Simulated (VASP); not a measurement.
**Energy of NiSi along an even scaling of the cell**

System: NiSi (Pmmn, 4 atoms in the cell).
Method: Kohn-Sham DFT of a periodic cell, PBE, VASP PAW PBE potentials, recommended, spin-polarised (VASP 6.6.1).

The 7 runs differ only in the geometry, by an even scaling of the cell at fixed fractional positions. The structure derives from a Materials Project entry.

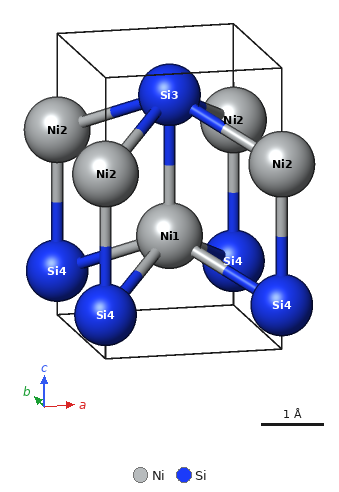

Figure 1. The structure of run 4 (ball-and-stick view of the cell of the calculation, seen slightly off an axis; atoms are numbered from 1 in the order of the input).

### INCAR of run 4
```
SYSTEM = SiNi
ALGO = Normal ; EDIFF = 1E-7
ENCUT = 520 ; GGA = PE
ISIF = 2 ; ISMEAR = -1
ISPIN = 2 ; LASPH = .True.
LCHARG = .False. ; LMAXMIX = 4
LORBIT = 11 ; LREAL = .False.
LWAVE = .False. ; MAGMOM = 1 1 0 0
NBANDS = 26 ; NELM = 100
PREC = Accurate ; SIGMA = 0.05
```

### KPOINTS of run 4
```
k-points
0
Gamma
  9 8 6
  0 0 0
```

### POSCAR of run 4
```
SiNi
1.0
    2.9427706600      0.0000000000      0.0000000000
    0.0000000000      3.2803255400      0.0000000000
    0.0000000000      0.0000000000      4.6774467600
Ni Si
2 2
Direct
    0.5000000000      0.5000000000      0.3424955900
    0.0000000000      0.0000000000      0.6575044100
    0.5000000000      0.5000000000      0.8431431600
    0.0000000000      0.0000000000      0.1568568400
```

Command:
```bash
cat potpaw_PBE.64/Ni/POTCAR potpaw_PBE.64/Si/POTCAR > POTCAR
mpirun -np 1 vasp_std > vasp.out
```

Run 2 has the same physical settings and fractional positions; its lattice vectors (Å) are:
```
   2.902999    0.000000    0.000000
   0.000000    3.235991    0.000000
   0.000000    0.000000    4.614230
```

### Results, with one run withheld

```csv
run,volume per atom (Å³),"free energy per atom, from the lowest run given (meV)",pressure (GPa)
1,10.611,66.60,21.82
2,10.837,?,?
3,11.062,20.54,11.24
4,11.288,7.91,6.76
5,11.514,1.27,2.73
6,11.740,0.00,−0.87
7,11.965,3.54,−4.10
```

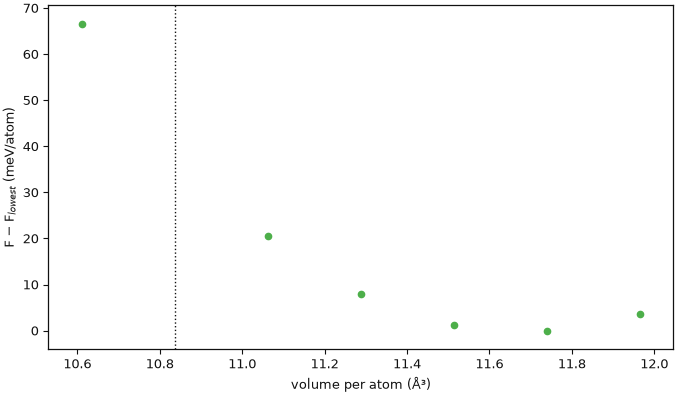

Figure 2. Free energy per atom of the runs given; the dotted line marks run 2.

What should run 2 give?

A cubic polynomial in V^(−2/3) (the Birch–Murnaghan form), fitted to the 6 runs given, misses them by at most 0.01 meV per atom. With x = V^(−2/3) − 0.19802 Å⁻², it reads F = 5.5683 + 3023.1 x + 4.0213e+05 x² + 6.8859e+05 x³ (meV per atom). At run 2 it gives 39.79 meV per atom, and the run itself gives 39.85. The slope of the fit gives a pressure −dF/dV of 16.25 GPa there, and the run prints 16.24 GPa. The fit has its minimum at 11.683 Å³ per atom, where V d²F/dV² gives 181 GPa. Cell shape and fractional positions are held, so this is the stiffness under even scaling; the relaxed bulk modulus wasn't computed.

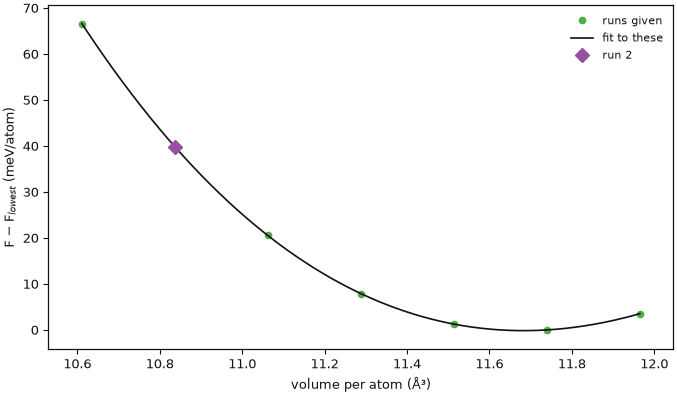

Figure 3. The fit and the withheld run.

### OSZICAR and lines of OUTCAR (run 2)
```
N       E                     dE             d eps       ncg     rms          rms(c)
DAV:   1     0.151130354925E+03    0.15113E+03   -0.11900E+04 10480   0.129E+03
DAV:   2    -0.166449824157E+02   -0.16778E+03   -0.15481E+03 10474   0.266E+02
DAV:   3    -0.265426593545E+02   -0.98977E+01   -0.95504E+01 12466   0.722E+01
DAV:   4    -0.267444183980E+02   -0.20176E+00   -0.20117E+00 12308   0.938E+00
DAV:   5    -0.267495352028E+02   -0.51168E-02   -0.51158E-02 12580   0.158E+00    0.218E+01
DAV:   6    -0.311610691802E+02   -0.44115E+01   -0.41592E+01 12562   0.120E+02    0.252E+01
DAV:   7    -0.234945176882E+02    0.76666E+01   -0.16987E+01 12588   0.770E+01    0.381E+00
DAV:   8    -0.235008915420E+02   -0.63739E-02   -0.97550E-01 15300   0.957E+00    0.244E+00
DAV:   9    -0.234607180074E+02    0.40174E-01   -0.11487E-01 14304   0.481E+00    0.527E-01
DAV:  10    -0.234604647557E+02    0.25325E-03   -0.35763E-03 13648   0.544E-01    0.313E-01
DAV:  11    -0.234602462669E+02    0.21849E-03   -0.31847E-04 15086   0.183E-01    0.176E-01
DAV:  12    -0.234601106239E+02    0.13564E-03   -0.25012E-04 14086   0.266E-01    0.329E-02
DAV:  13    -0.234601089249E+02    0.16990E-05   -0.19517E-05 13090   0.380E-02    0.184E-02
DAV:  14    -0.234601066118E+02    0.23130E-05   -0.14625E-06 16258   0.144E-02    0.870E-03
DAV:  15    -0.234601052171E+02    0.13947E-05   -0.95289E-07 15342   0.141E-02    0.115E-03
DAV:  16    -0.234601051971E+02    0.19981E-07   -0.15467E-07  6844   0.318E-03
   1 F= -.23460105E+02 E0= -.23456039E+02  d E =-.813313E-02  mag=    -0.0000
[... from OUTCAR:]
  free energy    TOTEN  =       -23.46010520 eV
  energy without entropy =      -23.45197207  energy(sigma->0) =      -23.45603863
 E-fermi :  12.4142     XC(G=0): -12.8160     alpha+bet :-19.3307
  free  energy   TOTEN  =       -23.4601051971 eV
  energy  without entropy=      -23.4519720684  energy(sigma->0) =      -23.45603863
```

Wall times with 4 atoms in the input: PBE single point, 2.4 min; PBE equation of state (6 runs), 2.2 to 3.7 min each. They ran on one MPI rank of Intel Xeon Platinum 8488C (Sapphire Rapids). Each time covers all that its run computed. The hosts were shared with other jobs, which can slow a run.
